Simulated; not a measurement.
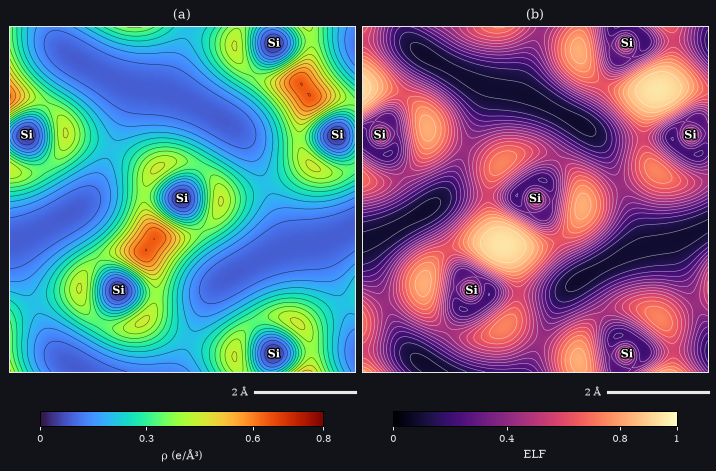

Si. (a) valence charge density (pseudo); (b) ELF on the (001) plane of the conventional cell.

Space group Ibca; changed on purpose from its base cell (strain -0.0500 x Voigt [1, 1, 0, 0, 0, 0], atoms carried along); not relaxed (largest force 0.7 eV/Å); computed pressure about 13 GPa in this cell.

These are results of an electronic-structure code, DFT LDA, scalar-relativistic, plane waves, PAW, not measurements.

In a PAW calculation such maps are meaningful between the atoms, not at the nuclei.

The calculation's input:

```
crystal:
  lattice:
    - [-3.1195098161, 3.1195098161, 3.2836945433]
    - [3.1195098161, -3.1195098161, 3.2836945433]
    - [3.1195098161, 3.1195098161, -3.2836945433]
  atoms:
    - { symbol: Si, position: [0.2044837085, 0.2044837085, 0.2044837085] }
    - { symbol: Si, position: [0.5, 0.0, 0.2955162915] }
    - { symbol: Si, position: [0.2955162915, 0.5, 0.0] }
    - { symbol: Si, position: [0.0, 0.2955162915, 0.5] }
    - { symbol: Si, position: [0.7955162915, 0.7955162915, 0.7955162915] }
    - { symbol: Si, position: [0.5, 0.0, 0.7044837085] }
    - { symbol: Si, position: [0.7044837085, 0.5, 0.0] }
    - { symbol: Si, position: [0.0, 0.7044837085, 0.5] }
basis:
  ecutwfc: 420
kpoints:
  mp_grid: { grid: [8, 8, 8] }
hamiltonian:
  xc: lda
scf:
  occupations: { method: gaussian, width: 0.15 }
output:
  forces: true
  stress: true
  eigenvalues: true
  write_density: true
  write_potential: true
  elf: true
  volumetric_format: npy
```

Command:

```sh
dft run input.yaml --threads 2 --pin off --max-ram 5120MiB --backend cpu --events-out ev --progress --plain --runs-dir out
```

Below, planes, directions and counts refer to the conventional cell (a = 6.24 Å, b = 6.24 Å, c = 6.57 Å, α = 90.00°, β = 90.00°, γ = 90.00°).

Question: Read the bonding off the picture.

Answer:
- The plane passes through Si nuclei.
- Si–Si (2.24 Å): ρ is about 0.64 e/Å³ halfway; the ELF peaks at about 0.95 between the atoms.
- Between the atoms the lowest density in this plane is 0.08 e/Å³.

Question: Metal or insulator at this level of theory?

Answer: It has no gap at the Fermi level in this calculation.

Run time: the LDA single point behind this (8 atoms in its input) needed 15 s of wall time on 2 threads of AMD EPYC 7R43 (Zen 3), with a peak memory of 0.56 GiB. The host was shared, so the time is rough. The program was a development build.
